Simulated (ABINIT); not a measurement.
Scan of the k-point mesh.
- system: MnS (F-43m, 2 atoms in the cell)
- method: Kohn-Sham DFT of a periodic cell, LDA, JTH PAW LDA v2.0 (ABINIT); cutoff 544.23 eV, Fermi–Dirac smearing of 0.05 eV, collinear spins
ΔE is the free energy less its value at the densest setting, 12×12×12.
Dashed lines or grey bands mark the tolerance: 1 meV/atom.
Values: 4×4×4, 5×5×5, 7×7×7 and 12×12×12.

### How do the results converge (to 1 meV/atom)?

The free energy at the last setting but one, 7×7×7, is still more than 1 meV/atom from the densest setting's value, so the scan doesn't show it converged. It is off by −11 meV/atom at 4×4×4, +13 meV/atom at 5×5×5 and +5.6 meV/atom at 7×7×7. The energy doesn't approach its limit from one side: k-point sampling isn't variational. The system is metallic at this level, and the Fermi surface makes the k-point sum converge slowly and unevenly.

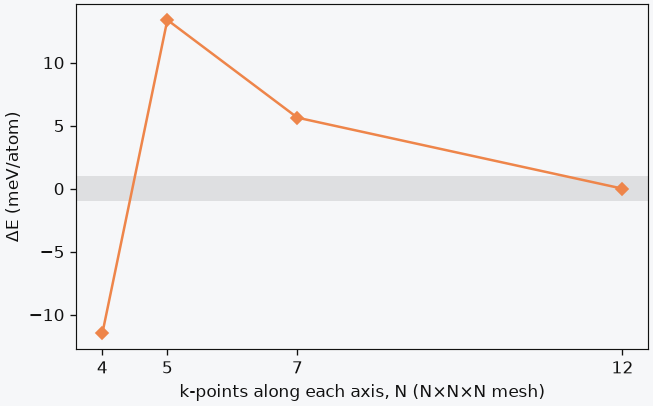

Cost: 4 timed runs behind this (LDA single point; inputs of 2 atoms) took 15 s to 1.8 min of wall time each, on one thread of Arm Neoverse V1. Launch command: `abinit run.abi > log 2>&1`. The hosts were shared with other jobs.
